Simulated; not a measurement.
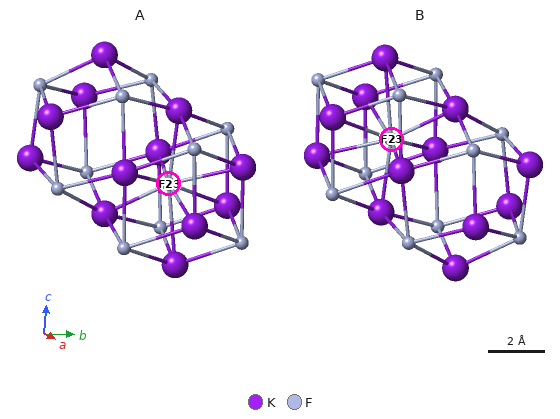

The two relaxed end points of a path for a defect cell of composition K12F11 (cell charge +1) with an F vacancy (23 atoms in the cell). The picture is a ball-and-stick view of the atoms within 4.9 Å of the middle of the path, seen slightly off an axis. The moving atom is ringed, with any periodic copies. Bonds to atoms that aren't drawn are left out.

Method: DFT PBE, scalar-relativistic, plane waves, PAW.

Run with plane-wave cutoff 420 eV; k-point mesh 4 × 4 × 4; Gaussian smearing 0.05 eV; 3 movable images; climbing image from the first iteration; force threshold 0.05 eV/Å; iteration limit 60.

Start:
```
K F
1.0
    -6.51791   -3.25895   -3.25895
    -3.25895   -6.51791    3.25895
    -6.51791    3.25895    3.25895
K F
12 11
Cartesian
  -9.8440 -6.5711 -0.0532
  -9.8482 -3.1712 -0.0760
  -9.8309 -3.1955 3.3225
  -13.0372 -6.5020 3.2551
  -12.9818 -3.3225 3.1955
  -6.4466 -3.1829 -0.0878
  -6.4508 -3.2058 3.3121
  -6.5892 -0.0760 0.0878
  -6.5192 -0.0039 3.2748
  -9.7755 -0.0159 3.2628
  -3.1876 -0.0878 0.0760
  -9.7755 -3.2551 6.5020
  -8.1564 -1.9295 1.6309
  -8.1474 -1.6295 4.8884
  -8.1474 1.5074 1.7515
  -5.1158 -4.9292 1.5887
  -4.8884 -1.6432 1.6432
  -11.1790 -4.8476 1.6703
  -8.1564 -4.8871 4.5884
  -11.4063 -1.5074 1.5074
  -8.1384 -4.8898 -1.3294
  -11.4063 -8.1336 1.6157
  -8.1384 -7.8474 1.6281
```

End:
```
CELL_PARAMETERS angstrom
-6.51791 -3.25895 -3.25895
-3.25895 -6.51791 3.25895
-6.51791 3.25895 3.25895
ATOMIC_POSITIONS crystal
K 0.92961 0.64991 0.25637
K 0.83353 0.33131 0.50102
K 0.41647 0.66869 0.74898
K 0.75560 0.00000 0.73612
K 0.67048 0.64991 0.99363
K 0.57952 0.35009 0.25637
K 0.16484 0.66869 0.50102
K 0.49440 0.00000 0.51388
K 0.08516 0.33131 0.74898
K 0.32039 0.35009 0.99363
K 0.23669 0.00000 0.25301
K 0.01331 0.00000 0.99699
F 0.44585 0.35830 0.62500
F 0.00265 0.69750 0.89722
F 0.39870 0.00000 0.88618
F 0.29026 0.66948 0.12500
F 0.24735 0.30250 0.35278
F 0.80415 0.64170 0.62500
F 0.12500 0.00000 0.62500
F 0.70014 0.30250 0.89722
F 0.95974 0.33052 0.12500
F 0.85130 0.00000 0.36382
F 0.54986 0.69750 0.35278
```

### Predict the minimum-energy path and its barrier.

The two ends have the same energy, and the highest point, image 2, lies 0.209 eV above the start. It is a vacancy jump: a nearby atom moves into the empty site and leaves its own site empty. An F atom travels furthest, 2.66 Å from end to end, roughly along [−1 −3 2], on a straight line. At the highest image its nearest neighbour (K) is 2.46 Å away, against 2.70 Å at the start, and the surrounding atoms stand up to 0.13 Å off the mean of their end positions. The band converged in 6 iterations, with a climbing image at the top.

Energies of the converged images:

```json
{"image": "0", "path (Å)": "0.00", "E (eV)": "0.000"}
{"image": "1", "path (Å)": "0.70", "E (eV)": "0.113"}
{"image": "2", "path (Å)": "1.41", "E (eV)": "0.209"}
{"image": "3", "path (Å)": "2.13", "E (eV)": "0.113"}
{"image": "4", "path (Å)": "2.83", "E (eV)": "0.000"}
```

The geometry at the top of the path:

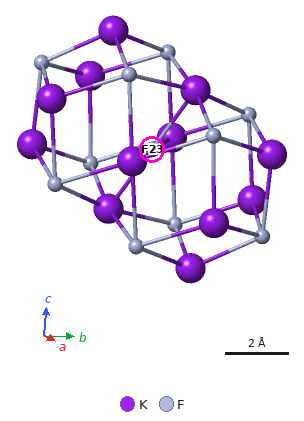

Limits of the set-up: the periodic images lie only 8.0 Å apart, so the values are limited by the cell's size; the cell is charged, on a uniform background, and energies carry no finite-size correction.

Cost: 14 min on 4 threads of Arm Neoverse V2, with other jobs on the host, peak memory 4.3 GiB.
